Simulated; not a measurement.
# Single-point calculation, with input and output: AlP

AlP (P6₃mc, 8 atoms in the cell), computed with DFT, PBE, plane waves, PAW, no spin polarisation.

The structure derives from a Materials Project entry. Figures and captions count atoms from 1; the log counts them from 0 in places.

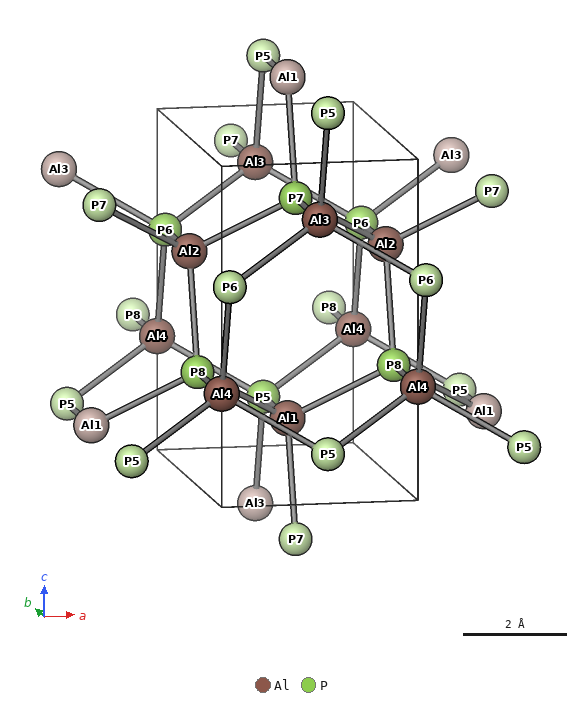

The structure as given in the input (ball-and-stick view of the cell of the calculation, seen slightly off an axis; neighbours outside the cell are drawn fainter; atoms are numbered from 1 in the order of the input). Near neighbours in the crystal (not all of them lie inside the picture): Al has 4 P at 2.38 to 2.39 Å; P has 4 Al at 2.38 to 2.39 Å.

**Input file**
```yaml
crystal:
  lattice:
    - [1.943263383, 3.3658309117, 0.0]
    - [0.0, 0.0, 6.3806887727]
    - [5.8297901488, -3.3658309118, 0.0]
  atoms:
    - { symbol: Al, position: [0.5, 0.5000845326, 0.1666666667] }
    - { symbol: Al, position: [1.0, 0.5000845326, 0.6666666667] }
    - { symbol: Al, position: [0.5, 8.45326e-05, 0.8333333333] }
    - { symbol: Al, position: [0.0, 8.45326e-05, 0.3333333333] }
    - { symbol: P, position: [0.5, 0.8749164674, 0.1666666667] }
    - { symbol: P, position: [1.0, 0.8749164674, 0.6666666667] }
    - { symbol: P, position: [0.5, 0.3749164674, 0.8333333333] }
    - { symbol: P, position: [0.0, 0.3749164674, 0.3333333333] }
basis:
  ecutwfc: 420
  xc_grid: 2
kpoints:
  mp_grid: { grid: [10, 6, 6] }
hamiltonian:
  xc: pbe
scf:
  occupations: { method: gaussian, width: 0.01 }
  algorithm: direct_min
output:
  forces: true
  eigenvalues: true
  stress: true
```

Launch command:
```bash
dft run input.yaml --threads 1 --pin off --max-ram 2560MiB --backend cpu --events-out ev --progress --plain --runs-dir out
```

**Output**
```
Engine: dft, x86_64-unknown-linux-gnu
Pseudopotentials: kind: paw
Pseudopotential: Al, paw, valence charge 3, recommended cutoff 420 eV (normal), Al.paw
Pseudopotential: P, paw, valence charge 5, recommended cutoff 420 eV (normal), P.paw
Functional definition: PBE
  parameter kappa = 0.804
  parameter beta = 0.06672455060314922
  exchange = pbe_x(kappa = kappa, mu = beta*pi^2/3)
  correlation = pbe_c(beta = beta)
Crystal: 8 atoms, lattice volume = 166.937 Å³
Basis set: ecut = 420 eV, 3263 PW (Γ), exchange–correlation on 54×90×90 points (8 copies of the dense FFT grid, shifted against one another)
Bands: 24, of which v1, the nominal top of the filled ones, is band 16 counted from 1 (15 counted from 0)
Symmetry: 8 space group operations
Space group: P63mc (ITA 186), of the structure as read, at distance tolerance 5.5e-5 Å
k-points: 96 of 360 (time reversal used)
Non-local potential: Al, projectors of the file, l = 0: 2, l = 1: 2, l = 2: 1
Non-local potential: P, projectors of the file, l = 0: 2, l = 1: 2, l = 2: 2
PAW form: soft (Blöchl's): semilocal exchange-correlation on the pseudo side does not see the compensation charge
PAW one-centre angular grid: Al, 110 points (default); XC on 64 Gauss nodes
PAW one-centre angular grid: P, 110 points (default); XC on 64 Gauss nodes
Initial density: superposition of atomic densities (neutral atoms: chi_scale 0, normalization atom), corrected by the library's trained network
Initial wavefunctions: pseudopotential atomic-orbital guess
Functional: x = pbe(κ = 0.804, μ = 0.2195149727645171), c = pbe(β = 0.06672455060314922)
SCF iter   1: F=—  HF=-5177.744390 eV  |F-HF|=—  |Δ(HF+E_count)|=         —  Δρ=1.20e-3  dr2=3.76e-3  ethr=1.77e-3  ⟨swp⟩=10.9  Hψ=14239  notcnv=2
preconditioner: auto → Resta (q_TF=auto, 2.072 Å⁻¹)  ε∞=4.8  [insulator: Δε(μ)=1.948 eV  Ē_g=8.376 eV  σ=0.010 eV  W_gap=1.00  n_scr=22 (ndim 8)  ℏωp=16.3 eV  f_vac=0.000  D(μ)=0.00/eV (n_scr^D=0)  ε∞_Penn≈4.8]
SCF iter   2: F=—  HF=-5177.745624 eV  |F-HF|=—  |Δ(HF+E_count)|=   1.23e-3  Δρ=6.25e-4  dr2=1.06e-3  ethr=1.17e-5  ⟨swp⟩=6.1  Hψ=8821  notcnv=0  defer=62
iter 3 solved again at ethr=2.74e-8 eV; its pass at ethr=3.32e-6 eV (dr2=8.78e-6 eV) is discarded
SCF iter   3: F=—  HF=-5177.745233 eV  |F-HF|=—  |Δ(HF+E_count)|=   3.91e-4  Δρ=7.97e-5  dr2=1.42e-5  ethr=2.74e-8  ⟨swp⟩=4.6  Hψ=11817  notcnv=0  defer=19
eigensolver tolerance schedule calibrated: the retry pair's looser diagonalisation under-reported the residual by θ = 0.38 (0.18/decade); ethr = c·dr2/N_el runs at the constant in force after the calibration composes with the one it found (an armed cap, an earlier calibration), c = 3.0e-2
SCF iter   4: F=—  HF=-5177.745229 eV  |F-HF|=—  |Δ(HF+E_count)|=   4.35e-6  Δρ=4.17e-6  dr2=4.24e-8  ethr=1.33e-8  ⟨swp⟩=2.9  Hψ=4060  notcnv=0  defer=11
SCF iter   5: F=-5177.745229 eV  HF=-5177.745229 eV  |F-HF|=1.80e-10  |Δ(HF+E_count)|=   1.47e-8  Δρ=5.86e-7  dr2=4.05e-10  ethr=3.96e-11  ⟨swp⟩=4.8  Hψ=7003  notcnv=0  defer=8
SCF 1 converged in 5 iterations: F = -5177.745229 eV  dr2 = 4.05e-10
  Residual-converged pass: ⟨swp⟩=2.5  Hψ=3748  notcnv=0  max |occ|·‖R‖ = 6.6e-6 eV (tolerance 6.7e-6 eV)  dr2=4.14e-10  dr2_onsite=1.46e-10  max |Δocc| = 0.0e0
  greatest PAW one-centre occupation: 0.780 electrons in one spin orbital (limit 2), on the P atom at site 7 (counted from 0), in its partial waves of l = 0
```

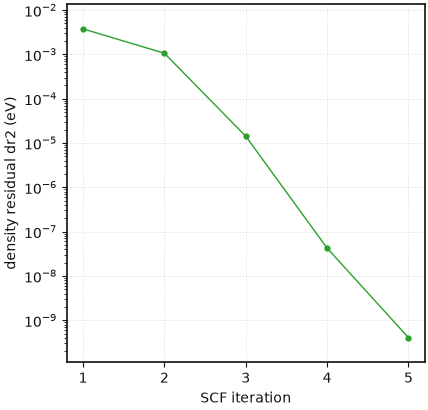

Convergence of the self-consistent field: density residual dr2 against the SCF iteration. The residual falls at every step.

```
SCF converged after 5 iterations
Stability not checked: this state was not tested for a lower state beside it, because a direct minimisation reached the state, and no test of it is asked (direct_minimisation; see scf.lower_state_search)
Free energy (F): -5177.745229 eV
Harris-Foulkes:  -5177.745229 eV  (|F-HF|=1.80e-10)
Internal energy: -5177.745229 eV  (E = F + TS)
E sigma→0 (E₀):  -5177.745229 eV
Fermi energy:    5.884361 eV
--- Per-component energies (eV) ---
  E_band       = 13.575264
  E_kinetic    = 372.645880
  E_local      = -338.679821  (includes V_loc(G=0)·N_el)
  E_nonlocal   = 177.716889
  E_hartree    = 103.002562
  E_xc         = -405.129619
  E_vxc        = -358.917395  (∫ρ·V_xc dr)
  E_paw        = -4147.332859  (= ΣΔE_a)
  E_vpaw       = -45.195236  (= ΣTr[D̂ρ^β])
  E_aug_tail   = 0.000004  (compensation charges beyond the density's cutoff)
  E_ewald      = -939.968264
  E_smearing   = -0.000000  (= −TS)
  E_closure    = -0.000000  (closes the sum)
  Σ components = -5177.745229   (vs F -5177.745229, Δ=0.00e0)
--- Forces (eV/Å), atoms counted from 1 ---
  atom   1  Al     0.00001248    -0.00000721    -0.00158493
  atom   2  Al     0.00001248    -0.00000721    -0.00158493
  atom   3  Al    -0.00001248     0.00000721    -0.00158493
  atom   4  Al    -0.00001248     0.00000721    -0.00158493
  atom   5  P      0.00003258    -0.00001881     0.00158141
  atom   6  P      0.00003258    -0.00001881     0.00158141
  atom   7  P     -0.00003258     0.00001881     0.00158141
  atom   8  P     -0.00003258     0.00001881     0.00158141
  max |Σ_I F_I| component: 1.41e-5 eV/Å
--- Stress (GPa, compression-positive) ---
        0.068832       0.000712       0.000000
        0.000712       0.069654       0.000000
        0.000000       0.000000       0.068137
  P = ⅓ Tr σ = 0.0689 GPa (0.689 kbar)
--- Band table (eV; the first three rows and the last of 96) ---
  k-point 0: bands = ["-6.5640", "-4.9926", "-4.9449", "-4.3140", "-0.6202", "-0.4058", "0.4589", "1.4615", "2.7667", "2.9194", "3.9939", "3.9939", "4.0663", "4.7912", "4.9032", "4.9032", "6.8656", "7.2592", "8.0200", "8.2741", "8.8647", "9.1296", "9.1296", "9.6000"]
  k-point 1: bands = ["-6.4974", "-5.1994", "-4.8946", "-4.2912", "-0.5617", "-0.3274", "0.7420", "1.3042", "2.8257", "3.1848", "3.4926", "3.8694", "4.1155", "4.4366", "4.7357", "4.8466", "6.9507", "7.6847", "8.3448", "8.3683", "8.9214", "9.0283", "9.2966", "9.6777"]
  k-point 2: bands = ["-6.3016", "-5.5985", "-4.7535", "-4.3677", "-0.3985", "-0.1386", "1.1011", "1.5401", "2.5186", "2.9973", "3.4822", "3.5812", "3.7003", "4.2554", "4.5407", "4.6819", "7.1922", "7.9107", "8.6443", "8.7873", "9.0811", "9.4365", "9.6722", "9.7806"]
  k-point 95: bands = ["-4.6449", "-4.6449", "-4.6449", "-4.6449", "-0.4845", "-0.4845", "-0.4845", "-0.4845", "3.2798", "3.2798", "3.2798", "3.2798", "3.3071", "3.3071", "3.3071", "3.3071", "7.2109", "7.2109", "7.2109", "7.2109", "8.1906", "8.1906", "8.1906", "8.1906"]
```

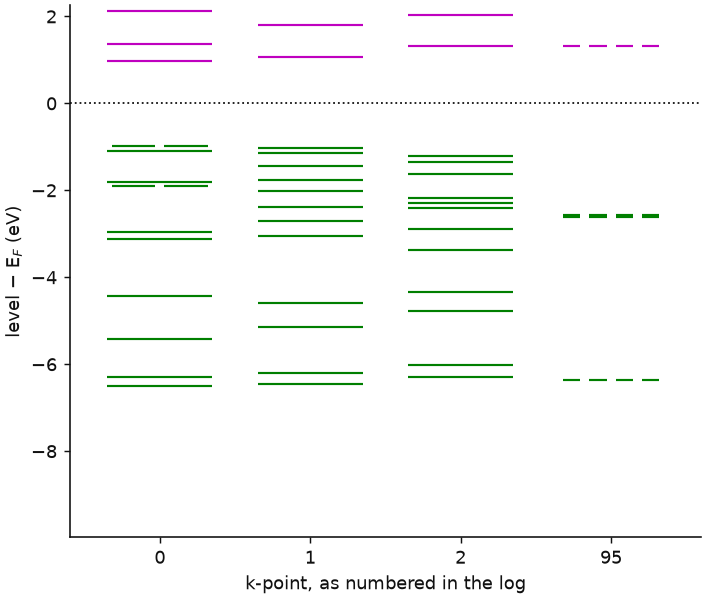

Kohn–Sham levels near the Fermi level (dotted) at the few k-points that the log prints; levels within 0.02 eV of each other stand side by side. Among these points the highest filled and lowest empty levels are 1.96 eV apart, which is the gap on the mesh.

**Key numbers**

| quantity | value |
| --- | --- |
| outcome | converged |
| space group (tolerance 0.01 Å) | P6₃mc (186) |
| electrons treated | 32 |
| free energy | −5177.7452 eV |
| Fermi energy | 5.884 eV |
| gap on the k-point mesh | 1.96 eV |
| pressure | 0.07 GPa |
| largest force (length of the vector) | 0.002 eV/Å |
| hardware | 1 thread of Intel Xeon @ 2.50GHz (Skylake/Cascade Lake), 176 GiB of memory available, shared host |
| wall time | 70 s |
| peak memory | 0.88 GiB |

**Remarks**

Settings chosen away from the usual ones: scf.algorithm set to direct_min; basis.xc_grid set to 2.
